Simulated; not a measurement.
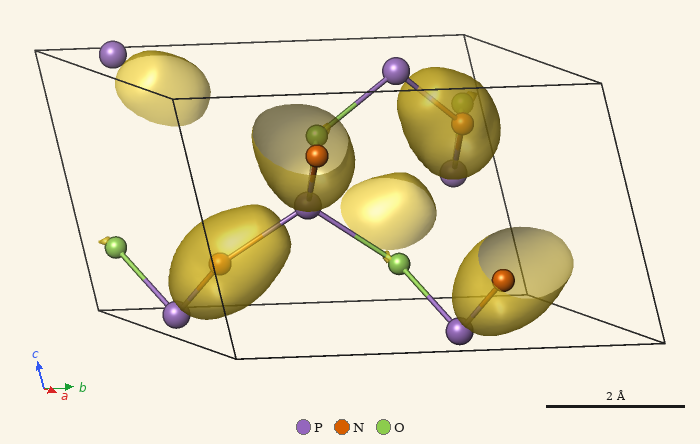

*PNO. Density of the Kohn–Sham states from −17.9 to −14.7 eV about the valence-band maximum (a separate group of bands (semicore or deep states)), scaled to one electron a cell: yellow surface at 0.06 1/Å³, in the conventional cell seen slightly off an axis.*

Space group Cc; not relaxed (largest force 0.5 eV/Å); the calculation finds a residual pressure of about 8 GPa at this fixed cell. The cell comes from a database of computed structures, not from a measurement.

Method: DFT PBE, scalar-relativistic, plane waves, PAW.

In a PAW calculation such maps are meaningful between the atoms, not at the nuclei.

Q: Which atoms and orbitals make up these states?

A: Löwdin projections on the PAW files' atomic orbitals give N 2s (50 %), P 3p (25 %) and P 3s (15 %).
- In space (atomic cells sized by Bader volumes) the density divides as N about 80 %, O about 10 % and P little. The two measures disagree here: the projection uses a minimal set of atomic orbitals, while the spatial cells share out diffuse density by volume.
- The group holds 4 electrons when full, in the cell of the calculation (6 atoms).

Of two timed runs behind this (inputs of 6 atoms), the shorter took 17 s of wall time and the longer 65 s, on 2 threads of Arm Neoverse N1. Launch command: `dft run input.yaml --threads 2 --pin off --max-ram 4096MiB --backend cpu --events-out ev --progress --plain --runs-dir out`. The hosts were shared, so the times are rough. The program was a development build.
